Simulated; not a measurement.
# TaTe4: one candidate structure, part 2 of 3

Aim: relax TaTe4 from this start, structure reported for this formula (P4cc, No. 103), and see where it ends.

DFT PBE, scalar-relativistic, plane waves, PAW. Earlier steps stand in the parts before.

## Step 3: Rough relaxation on the coarse mesh

Input file input.yaml:

```yaml
crystal:
  lattice:
    - [6.514, 0.0, 0.0]
    - [0.0, 6.514, 0.0]
    - [0.0, 0.0, 6.809]
  atoms:
    - { symbol: Ta, position: [0.0, 0.0, 0.2245] }
    - { symbol: Ta, position: [0.0, 0.0, 0.7245] }
    - { symbol: Te, position: [0.144, 0.328, 0.0] }
    - { symbol: Te, position: [0.672, 0.144, 0.0] }
    - { symbol: Te, position: [0.856, 0.672, 0.0] }
    - { symbol: Te, position: [0.328, 0.856, 0.0] }
    - { symbol: Te, position: [0.856, 0.328, 0.5] }
    - { symbol: Te, position: [0.328, 0.144, 0.5] }
    - { symbol: Te, position: [0.144, 0.672, 0.5] }
    - { symbol: Te, position: [0.672, 0.856, 0.5] }
basis:
  ecutwfc: 420
kpoints:
  mp_grid: { grid: [4, 4, 4] }
hamiltonian:
  xc: pbe
scf:
  occupations: { method: gaussian, width: 0.1 }
  lower_state_search: "off"
output:
  forces: true
  stress: true
  eigenvalues: true
relax:
  adjacent_minimum: "off"
  f_tol: 0.04
  max_steps: 70
  cell: { stress_tol: 0.4 }
```

Run with:

```
dft run input.yaml --threads 1 --pin off --max-ram 2560MiB --backend cpu --events-out ev --progress --plain --runs-dir out
```

What it wrote:

```text
Warning: RAYON_NUM_THREADS=1 ignored (pool sized by the plan → 1); use --threads N
Engine: dft, x86_64-unknown-linux-gnu
Pseudopotentials: kind: paw
Pseudopotential: Ta, paw, valence charge 13, recommended cutoff 420 eV (normal), Ta.paw
Pseudopotential: Te, paw, valence charge 16, recommended cutoff 420 eV (normal), Te.paw
Functional definition: PBE
  parameter kappa = 0.804
  parameter beta = 0.06672455060314922
  exchange = pbe_x(kappa = kappa, mu = beta*pi^2/3)
  correlation = pbe_c(beta = beta)
Crystal: 10 atoms, lattice volume = 288.921 Å³
Basis set: ecut = 420 eV, 5651 PW (Γ), exchange–correlation on 90×90×96 points (8 copies of the dense FFT grid, shifted against one another)
Bands: 93, of which v1, the nominal top of the filled ones, is band 77 counted from 1 (76 counted from 0)
Symmetry: 8 space group operations
Space group: P4cc (ITA 103), of the structure as read, at distance tolerance 6.6e-5 Å
k-points: 18 of 64 (time reversal used)
Non-local potential: Ta, projectors of the file, l = 0: 3, l = 1: 2, l = 2: 2, l = 3: 1
Non-local potential: Te, projectors of the file, l = 0: 2, l = 1: 2, l = 2: 2, l = 3: 2
PAW form: soft (Blöchl's): semilocal exchange-correlation on the pseudo side does not see the compensation charge
PAW one-centre angular grid: Ta, 590 points (default); XC on 64 Gauss nodes
PAW one-centre angular grid: Te, 590 points (default); XC on 64 Gauss nodes
Initial density: superposition of atomic densities (neutral atoms: chi_scale 0, normalization atom), corrected by the library's trained network
Initial wavefunctions: pseudopotential atomic-orbital guess
Functional: x = pbe(κ = 0.804, μ = 0.2195149727645171), c = pbe(β = 0.06672455060314922)
SCF iter   1: F=—  HF=-75706.190159 eV  |F-HF|=—  |Δ(HF+E_count)|=         —  Δρ=3.62e-3  dr2=2.74e-2  ethr=1.77e-3  ⟨swp⟩=7.6  Hψ=6892  notcnv=0  defer=3
preconditioner: auto → LDOS  [metal: Δε(μ)=0.033 eV  Ē_g=7.932 eV  σ=0.100 eV  W_gap=0.18  n_scr=80 (ndim 8)  ℏωp=16.6 eV  f_vac=0.058  D(μ)=4.06/eV (n_scr^D=18)  β→1.0]
SCF iter   2: F=—  HF=-75706.199592 eV  |F-HF|=—  |Δ(HF+E_count)|=   9.43e-3  Δρ=1.53e-3  dr2=1.11e-2  ethr=1.78e-5  ⟨swp⟩=2.1  Hψ=3326  notcnv=0  defer=14
SCF iter   3: F=—  HF=-75706.196433 eV  |F-HF|=—  |Δ(HF+E_count)|=   3.16e-3  Δρ=5.29e-4  dr2=1.37e-3  ethr=7.21e-6  ⟨swp⟩=2.0  Hψ=2889  notcnv=0  defer=14
SCF iter   4: F=—  HF=-75706.196259 eV  |F-HF|=—  |Δ(HF+E_count)|=   1.74e-4  Δρ=1.03e-4  dr2=2.47e-5  ethr=8.93e-7  ⟨swp⟩=2.0  Hψ=2889  notcnv=0  defer=14
SCF iter   5: F=—  HF=-75706.196278 eV  |F-HF|=—  |Δ(HF+E_count)|=   1.90e-5  Δρ=2.46e-5  dr2=1.20e-6  ethr=1.61e-8  ⟨swp⟩=3.0  Hψ=3088  notcnv=0  defer=14
SCF iter   6: F=—  HF=-75706.196280 eV  |F-HF|=—  |Δ(HF+E_count)|=   1.93e-6  Δρ=7.33e-6  dr2=1.65e-7  ethr=6.49e-11  ⟨swp⟩=11.6  Hψ=8238  notcnv=0
SCF iter   7: F=-75706.196280 eV  HF=-75706.196280 eV  |F-HF|=7.86e-10  |Δ(HF+E_count)|=   4.31e-8  Δρ=1.96e-6  dr2=1.24e-8  ethr=6.49e-11  ⟨swp⟩=5.2  Hψ=5331  notcnv=0
SCF 1 converged in 7 iterations: F = -75706.196280 eV  dr2 = 1.24e-8
relax step   1: F+E_penalty+E_count = -75706.19627982 eV  Δ(F+E_penalty+E_count) = +0.000e0 eV  max|allowed force component| = 1.946e0 eV/Å  Δτ_max = 0.0000 Å  P = +2.787 GPa  Ω = 288.921 Å³  (7 SCF iters, dr2 threshold 1.00e-7 eV, accepted)
Crystal: 10 atoms, lattice volume = 309.779 Å³
Basis set: ecut = 420 eV, 6063 PW (Γ), exchange–correlation on 90×90×96 points (8 copies of the dense FFT grid, shifted against one another)
Initial density: handed on by an earlier stage of this run
Initial wavefunctions: those handed on with the density
iter 1 solved again at ethr=4.69e-4 eV; its pass at ethr=3.10e-3 eV (dr2=7.22e-1 eV) is discarded
SCF iter   1: F=—  HF=-75706.710500 eV  |F-HF|=—  |Δ(HF+E_count)|=         —  Δρ=9.38e-3  dr2=7.17e-1  ethr=4.69e-4  ⟨swp⟩=1.2  Hψ=9078  notcnv=0
preconditioner: auto → LDOS  [metal: Δε(μ)=0.104 eV  Ē_g=7.711 eV  σ=0.100 eV  W_gap=0.48  n_scr=80 (ndim 8)  ℏωp=16.1 eV  f_vac=0.075  D(μ)=2.76/eV (n_scr^D=6)  β→1.0]
SCF iter   2: F=—  HF=-75706.802890 eV  |F-HF|=—  |Δ(HF+E_count)|=   9.24e-2  Δρ=1.05e-2  dr2=1.61e0  ethr=4.65e-4  ⟨swp⟩=5.1  Hψ=4334  notcnv=0  defer=6
SCF iter   3: F=—  HF=-75706.573687 eV  |F-HF|=—  |Δ(HF+E_count)|=   2.29e-1  Δρ=1.14e-3  dr2=5.89e-3  ethr=4.65e-4  ⟨swp⟩=3.1  Hψ=2528  notcnv=0  defer=122
SCF iter   4: F=—  HF=-75706.573568 eV  |F-HF|=—  |Δ(HF+E_count)|=   1.19e-4  Δρ=3.85e-4  dr2=3.46e-4  ethr=3.83e-6  ⟨swp⟩=2.9  Hψ=3189  notcnv=0  defer=122
SCF iter   5: F=—  HF=-75706.573714 eV  |F-HF|=—  |Δ(HF+E_count)|=   1.46e-4  Δρ=8.29e-5  dr2=1.72e-5  ethr=2.25e-7  ⟨swp⟩=3.0  Hψ=3070  notcnv=0  defer=122
SCF iter   6: F=—  HF=-75706.573720 eV  |F-HF|=—  |Δ(HF+E_count)|=   5.26e-6  Δρ=2.36e-5  dr2=1.85e-6  ethr=1.12e-8  ⟨swp⟩=2.0  Hψ=2890  notcnv=0  defer=122
SCF iter   7: F=-75706.573719 eV  HF=-75706.573719 eV  |F-HF|=4.82e-8  |Δ(HF+E_count)|=   1.49e-7  Δρ=5.33e-6  dr2=3.89e-8  ethr=6.49e-10  ⟨swp⟩=12.2  Hψ=7940  notcnv=0
SCF 2 converged in 7 iterations: F = -75706.573719 eV  dr2 = 3.89e-8
relax step   2: F+E_penalty+E_count = -75706.57371947 eV  Δ(F+E_penalty+E_count) = -3.774e-1 eV  max|allowed force component| = 7.463e-1 eV/Å  Δτ_max = 0.1955 Å  P = -1.177 GPa  Ω = 309.779 Å³  energy of the carried Pulay correction = -3.891e-3 eV  (7 SCF iters, dr2 threshold 1.00e-6 eV, accepted)
Crystal: 10 atoms, lattice volume = 308.567 Å³
Basis set: ecut = 420 eV, 6007 PW (Γ), exchange–correlation on 90×90×96 points (8 copies of the dense FFT grid, shifted against one another)
iter 1 solved again at ethr=2.20e-5 eV; its pass at ethr=3.10e-3 eV (dr2=3.38e-2 eV) is discarded
SCF iter   1: F=—  HF=-75706.653082 eV  |F-HF|=—  |Δ(HF+E_count)|=         —  Δρ=2.74e-3  dr2=3.58e-2  ethr=2.20e-5  ⟨swp⟩=2.0  Hψ=6640  notcnv=0
preconditioner: auto → LDOS  [metal: Δε(μ)=0.107 eV  Ē_g=7.723 eV  σ=0.100 eV  W_gap=0.44  n_scr=80 (ndim 8)  ℏωp=16.1 eV  f_vac=0.079  D(μ)=3.00/eV (n_scr^D=14)  β→1.0]
SCF iter   2: F=—  HF=-75706.649658 eV  |F-HF|=—  |Δ(HF+E_count)|=   3.42e-3  Δρ=1.75e-3  dr2=2.32e-2  ethr=2.20e-5  ⟨swp⟩=2.0  Hψ=2381  notcnv=0
SCF iter   3: F=—  HF=-75706.644580 eV  |F-HF|=—  |Δ(HF+E_count)|=   5.08e-3  Δρ=2.96e-4  dr2=7.65e-4  ethr=1.50e-5  ⟨swp⟩=2.0  Hψ=2299  notcnv=0
SCF iter   4: F=—  HF=-75706.644508 eV  |F-HF|=—  |Δ(HF+E_count)|=   7.16e-5  Δρ=9.72e-5  dr2=4.71e-5  ethr=4.97e-7  ⟨swp⟩=2.2  Hψ=2150  notcnv=0
SCF iter   5: F=—  HF=-75706.644499 eV  |F-HF|=—  |Δ(HF+E_count)|=   9.02e-6  Δρ=2.30e-5  dr2=1.23e-6  ethr=3.06e-8  ⟨swp⟩=2.1  Hψ=2942  notcnv=0
SCF iter   6: F=-75706.644499 eV  HF=-75706.644499 eV  |F-HF|=1.53e-8  |Δ(HF+E_count)|=   1.09e-7  Δρ=5.76e-6  dr2=9.45e-8  ethr=6.49e-10  ⟨swp⟩=8.8  Hψ=7051  notcnv=0
SCF 3 converged in 6 iterations: F = -75706.644499 eV  dr2 = 9.45e-8
relax step   3: F+E_penalty+E_count = -75706.64449920 eV  Δ(F+E_penalty+E_count) = -7.078e-2 eV  max|allowed force component| = 6.486e-2 eV/Å  Δτ_max = 0.0562 Å  P = -0.350 GPa  Ω = 308.567 Å³  energy of the carried Pulay correction = -3.672e-3 eV  (6 SCF iters, dr2 threshold 1.00e-6 eV, accepted)
[... 11 lines left out ...]
relax step   4: F+E_penalty+E_count = -75706.65113524 eV  Δ(F+E_penalty+E_count) = -6.636e-3 eV  max|allowed force component| = 8.449e-2 eV/Å  Δτ_max = 0.0322 Å  P = +0.124 GPa  Ω = 302.525 Å³  energy of the carried Pulay correction = -2.569e-3 eV  (6 SCF iters, dr2 threshold 5.20e-7 eV, accepted)
[... 11 lines left out ...]
relax step   5: F+E_penalty+E_count = -75706.65462937 eV  Δ(F+E_penalty+E_count) = -3.494e-3 eV  max|allowed force component| = 1.221e-2 eV/Å  Δτ_max = 0.0150 Å  P = +0.018 GPa  Ω = 305.268 Å³  energy of the carried Pulay correction = -3.072e-3 eV  (6 SCF iters, dr2 threshold 4.46e-7 eV, accepted)
Initial wavefunctions: pseudopotential atomic-orbital guess (no wavefunctions were taken with the density)
iter 1 solved again at ethr=3.76e-7 eV; its pass at ethr=3.10e-3 eV (dr2=5.78e-4 eV) is discarded
SCF iter   1: F=—  HF=-75706.649390 eV  |F-HF|=—  |Δ(HF+E_count)|=         —  Δρ=3.66e-4  dr2=1.22e-5  ethr=3.76e-7  ⟨swp⟩=3.3  Hψ=10496  notcnv=0
preconditioner: auto → LDOS  [metal: Δε(μ)=0.099 eV  Ē_g=7.768 eV  σ=0.100 eV  W_gap=0.44  n_scr=80 (ndim 8)  ℏωp=16.2 eV  f_vac=0.074  D(μ)=3.13/eV (n_scr^D=18)  β→1.0]
SCF iter   2: F=—  HF=-75706.657746 eV  |F-HF|=—  |Δ(HF+E_count)|=   8.36e-3  Δρ=2.47e-5  dr2=9.14e-6  ethr=7.90e-9  ⟨swp⟩=3.0  Hψ=3263  notcnv=0
SCF iter   3: F=—  HF=-75706.657739 eV  |F-HF|=—  |Δ(HF+E_count)|=   7.10e-6  Δρ=1.80e-5  dr2=2.60e-6  ethr=5.93e-9  ⟨swp⟩=2.9  Hψ=3036  notcnv=0
SCF iter   4: F=—  HF=-75706.657744 eV  |F-HF|=—  |Δ(HF+E_count)|=   5.93e-6  Δρ=3.22e-6  dr2=5.27e-8  ethr=1.69e-9  ⟨swp⟩=2.2  Hψ=1911  notcnv=0
SCF iter   5: F=—  HF=-75706.657745 eV  |F-HF|=—  |Δ(HF+E_count)|=   1.72e-7  Δρ=1.47e-6  dr2=9.59e-9  ethr=3.42e-11  ⟨swp⟩=2.0  Hψ=3028  notcnv=0
SCF iter   6: F=-75706.657745 eV  HF=-75706.657745 eV  |F-HF|=0.00e0  |Δ(HF+E_count)|=   1.10e-8  Δρ=2.31e-7  dr2=2.29e-10  ethr=4.16e-12  ⟨swp⟩=8.0  Hψ=6599  notcnv=0
SCF 6 converged in 6 iterations: F = -75706.657745 eV  dr2 = 2.29e-10
relax step   6: F+E_penalty+E_count = -75706.65774468 eV  Δ(F+E_penalty+E_count) = -3.115e-3 eV  max|allowed force component| = 1.211e-2 eV/Å  Δτ_max = 0.0000 Å  P = +0.018 GPa  Ω = 305.268 Å³  stress off target by 9.35e-2 GPa  SCF on the basis re-selected at this cell (its energy is not comparable with the rows above)  (6 SCF iters)
basis re-selected at this cell: Δ(F+E_penalty+E_count) = -3.115e-3 eV, ΔP = -0.001 GPa vs the last step (what re-selecting the basis moved, of the pressure what is left beyond the Pulay correction that the steps carried, after the strain that the cell walked since its last selection, with what the two solves' SCF thresholds leave and, on support functions, any second-order correction that the steps lacked; it is no measure of the basis error at this ecutwfc). This SCF's stress stands 9.35e-2 GPa from its target on what of the cell is left free (relax.cell.stress_tol is 4.00e-1 GPa) and its largest allowed force component is 1.21e-2 eV/Å (relax.f_tol is 4.00e-2 eV/Å): within both
SCF converged after 6 iterations
Free energy (F): -75706.657745 eV
Harris-Foulkes:  -75706.657745 eV  (|F-HF|=0.00e0)
Internal energy: -75706.642078 eV  (E = F + TS)
E sigma→0 (E₀):  -75706.649911 eV
Entropy (-TS):   -0.015667 eV (-1.567 meV/atom)
Fermi energy:    10.331544 eV
--- Per-component energies (eV) ---
  E_band       = -2405.240094
  E_kinetic    = 2175.169865
  E_local      = -13103.996520  (includes V_loc(G=0)·N_el)
  E_nonlocal   = -2453.990949
  E_hartree    = 7742.081202
  E_xc         = -1431.083148
  E_vxc        = -1240.986091  (∫ρ·V_xc dr)
  E_paw        = -54091.678147  (= ΣΔE_a)
  E_vpaw       = -3265.597400  (= ΣTr[D̂ρ^β])
  E_aug_tail   = -0.001250  (compensation charges beyond the density's cutoff)
  E_ewald      = -14543.143130
  E_smearing   = -0.015667  (= −TS)
  E_closure    = 0.000000  (closes the sum)
  Σ components = -75706.657745   (vs F -75706.657745, Δ=0.00e0)
--- Forces (eV/Å), atoms counted from 1 ---
  atom   1  Ta     0.00000000    -0.00000000     0.00046291
  atom   2  Ta     0.00000000     0.00000000     0.00046291
  atom   3  Te     0.00567213     0.01210667    -0.00011572
  atom   4  Te    -0.01210667     0.00567213    -0.00011572
  atom   5  Te    -0.00567213    -0.01210667    -0.00011572
  atom   6  Te     0.01210667    -0.00567213    -0.00011572
  atom   7  Te    -0.00567213     0.01210667    -0.00011572
  atom   8  Te     0.01210667     0.00567213    -0.00011572
  atom   9  Te     0.00567213    -0.01210667    -0.00011572
  atom  10  Te    -0.01210667    -0.00567213    -0.00011572
  max |Σ_I F_I| component: 4.38e-8 eV/Å
--- Stress (GPa, compression-positive) ---
        0.073106      -0.000000       0.000000
       -0.000000       0.073106       0.000000
       -0.000000       0.000000      -0.093492
  P = ⅓ Tr σ = 0.0176 GPa (0.176 kbar)
--- Band table (eV; the first three rows and the last of 18) ---
  k-point 0: bands = ["-58.4108", "-58.4071", "-27.0528", "-27.0516", "-27.0398", "-27.0381", "-27.0018", "-27.0018", "-26.9992", "-26.9992", "-26.9888", "-26.9888", "-26.9861", "-26.9861", "-26.9849", "-26.9840", "-26.9838", "-26.9796", "-26.9762", "-26.9757", "-26.9746", "-26.9737", "-26.9638", "-26.9638", "-26.9572", "-26.9572", "-26.8724", "-26.8724", "-26.8694", "-26.8661", "-26.8635", "-26.8629", "-26.8629", "-26.8612", "-26.8609", "-26.8597", "-26.8570", "-26.8570", "-26.8548", "-26.8538", "-26.8538", "-26.8532", "-25.0047", "-24.8772", "-24.8772", "-24.8728", "-24.8515", "-24.8515", "-3.3494", "-2.1175", "-1.0213", "-0.8293", "-0.8293", "-0.6090", "-0.4193", "-0.4193", "3.8921", "4.0839", "4.8870", "5.6894", "5.9229", "5.9628", "5.9628", "6.7730", "6.9229", "6.9229", "7.0545", "7.0545", "7.5475", "7.9578", "8.7377", "8.7377", "8.7449", "8.9650", "9.0852", "9.5159", "10.1889", "11.0232", "11.0232", "11.5841", "11.8586", "12.0207", "12.0207", "12.1273", "12.1273", "12.6055", "12.7391", "12.9859", "13.5310", "13.8832", "13.8832", "14.4482", "15.8807"]
  k-point 1: bands = ["-58.4103", "-58.4076", "-27.0526", "-27.0518", "-27.0395", "-27.0384", "-27.0014", "-27.0014", "-26.9996", "-26.9996", "-26.9885", "-26.9885", "-26.9866", "-26.9866", "-26.9845", "-26.9840", "-26.9838", "-26.9808", "-26.9762", "-26.9758", "-26.9742", "-26.9734", "-26.9628", "-26.9628", "-26.9581", "-26.9581", "-26.8711", "-26.8711", "-26.8693", "-26.8670", "-26.8643", "-26.8643", "-26.8628", "-26.8610", "-26.8608", "-26.8600", "-26.8565", "-26.8565", "-26.8545", "-26.8542", "-26.8542", "-26.8533", "-24.9856", "-24.8924", "-24.8734", "-24.8734", "-24.8553", "-24.8553", "-3.2048", "-2.3483", "-0.9603", "-0.7736", "-0.7736", "-0.6677", "-0.4841", "-0.4841", "4.1146", "4.6079", "4.7910", "5.3088", "5.5731", "6.0627", "6.0627", "6.6368", "6.6368", "7.2695", "7.4065", "7.4065", "7.8783", "8.0325", "8.1037", "8.4528", "8.4528", "8.7813", "8.8384", "9.9404", "9.9715", "11.0879", "11.0879", "11.6057", "11.7890", "11.9169", "11.9169", "12.1336", "12.6567", "12.6567", "12.8084", "12.9414", "13.3242", "13.8377", "13.8377", "15.1965", "15.7040"]
  k-point 2: bands = ["-58.4090", "-58.4090", "-27.0522", "-27.0522", "-27.0389", "-27.0389", "-27.0005", "-27.0005", "-27.0005", "-27.0005", "-26.9877", "-26.9877", "-26.9877", "-26.9877", "-26.9839", "-26.9839", "-26.9830", "-26.9830", "-26.9760", "-26.9760", "-26.9735", "-26.9735", "-26.9603", "-26.9603", "-26.9603", "-26.9603", "-26.8685", "-26.8685", "-26.8678", "-26.8678", "-26.8678", "-26.8678", "-26.8614", "-26.8614", "-26.8606", "-26.8606", "-26.8553", "-26.8553", "-26.8553", "-26.8553", "-26.8538", "-26.8538", "-24.9392", "-24.9392", "-24.8644", "-24.8644", "-24.8644", "-24.8644", "-2.8168", "-2.8168", "-0.8130", "-0.8130", "-0.6334", "-0.6334", "-0.6334", "-0.6334", "4.6979", "4.6979", "4.8721", "4.8721", "6.1487", "6.1487", "6.3198", "6.3198", "6.3198", "6.3198", "7.9049", "7.9049", "7.9049", "7.9049", "8.0712", "8.0712", "8.4035", "8.4035", "9.3690", "9.3690", "10.7413", "10.7413", "11.5145", "11.5145", "11.5145", "11.5145", "11.6374", "11.6374", "12.9982", "12.9982", "13.3801", "13.3801", "13.3801", "13.3801", "14.2975", "14.2975", "16.1882"]
  k-point 17: bands = ["-58.4090", "-58.4090", "-27.0451", "-27.0451", "-27.0451", "-27.0451", "-27.0085", "-27.0085", "-27.0084", "-27.0084", "-26.9843", "-26.9843", "-26.9843", "-26.9843", "-26.9832", "-26.9832", "-26.9758", "-26.9758", "-26.9758", "-26.9758", "-26.9748", "-26.9748", "-26.9595", "-26.9595", "-26.9590", "-26.9590", "-26.8685", "-26.8685", "-26.8667", "-26.8667", "-26.8667", "-26.8667", "-26.8629", "-26.8629", "-26.8582", "-26.8582", "-26.8575", "-26.8575", "-26.8575", "-26.8575", "-26.8532", "-26.8532", "-24.9392", "-24.9392", "-24.8645", "-24.8645", "-24.8645", "-24.8645", "-1.8314", "-1.8314", "-1.8314", "-1.8314", "-1.6293", "-1.6293", "-0.0101", "-0.0101", "5.9762", "5.9762", "5.9831", "5.9831", "5.9831", "5.9831", "6.1679", "6.1679", "7.0580", "7.0580", "7.0580", "7.0580", "7.0980", "7.0980", "8.2607", "8.2607", "8.5364", "8.5364", "8.5364", "8.5364", "10.0236", "10.0236", "10.9983", "10.9983", "11.4201", "11.4201", "11.9592", "11.9592", "12.6478", "12.6478", "12.6478", "12.6478", "13.4814", "13.4814", "14.0128", "14.0128", "16.4134"]
--- Relaxed structure (5 steps of the walk, 5 accepted, 1 SCFs on fresh bases) ---
  F+E_penalty+E_count = -75706.65774468 eV   max|allowed force component| = 1.211e-2 eV/Å   (the final SCF, on the basis selected at the relaxed cell)
  cell:  # Å, volume = 305.2681 Å³
    - [6.633177017951559, 1.5181637336007323e-33, 3.415868400601648e-33]
    - [1.5181637336007323e-33, 6.633177017951558, 0.0]
    - [3.5705630856150784e-33, 0.0, 6.938064095221358]
  atoms:
    - { symbol: Ta, position: [-3.9946042584667396e-20, 7.989208516933405e-20, 0.2448953258355353] }
    - { symbol: Ta, position: [-3.994604258466793e-20, 7.989208516933425e-20, 0.7448953258355353] }
    - { symbol: Te, position: [0.14016480868286768, 0.320911179605398, -0.0050988314588838145] }
    - { symbol: Te, position: [0.6790888203946024, 0.14016480868286765, -0.005098831458883813] }
    - { symbol: Te, position: [0.8598351913171325, 0.6790888203946023, -0.005098831458883813] }
    - { symbol: Te, position: [0.32091117960539806, 0.8598351913171324, -0.0050988314588838145] }
    - { symbol: Te, position: [0.8598351913171325, 0.320911179605398, 0.49490116854111627] }
    - { symbol: Te, position: [0.32091117960539806, 0.14016480868286765, 0.49490116854111627] }
    - { symbol: Te, position: [0.14016480868286768, 0.6790888203946023, 0.49490116854111627] }
    - { symbol: Te, position: [0.6790888203946024, 0.8598351913171324, 0.49490116854111627] }
```

Wall time 5.1 min (1 thread of Intel Xeon Platinum 8488C (Sapphire Rapids), shared host); peak memory 0.73 GiB.

The steps of the relaxation:

```
step  energy from step 1 (eV/cell)  largest force component (eV/Å)  pressure (GPa)  volume (Å³)
   1                        0.0000                          1.9458            2.79       288.92
   2                       -0.3774                          0.7463           -1.18       309.78
   3                       -0.4482                          0.0649           -0.35       308.57
   4                       -0.4549                          0.0845            0.12       302.53
   5                       -0.4583                          0.0122            0.02       305.27
   6                       -0.4615                          0.0121            0.02       305.27
```

Step 1 is the start. Step 6 repeats the geometry before it on a plane-wave basis chosen anew for that cell, so its energy need not be comparable with the rows above.

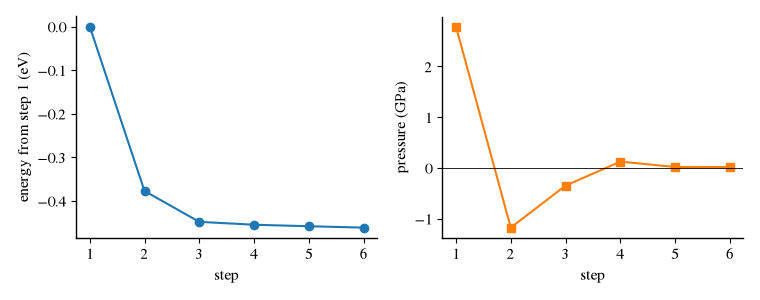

Energy and pressure along the relaxation.

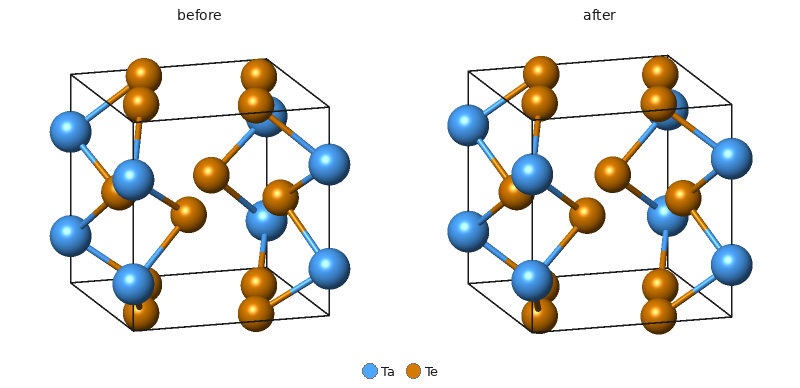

The structure before (left) and after (right) the relaxation, drawn at the same scale.

|  | before | after | change |
| --- | --- | --- | --- |
| a (Å) | 6.514 | 6.633 | +1.8 % |
| b (Å) | 6.514 | 6.633 | +1.8 % |
| c (Å) | 6.809 | 6.938 | +1.9 % |
| volume (Å³/atom) | 28.89 | 30.53 | +5.7 % |
| shortest distance (Å) | 2.790 | 2.899 | +3.9 % |
| space group (0.01 Å) | P4cc | P4/mcc | changed |

(Continued in part 3 of 3.)
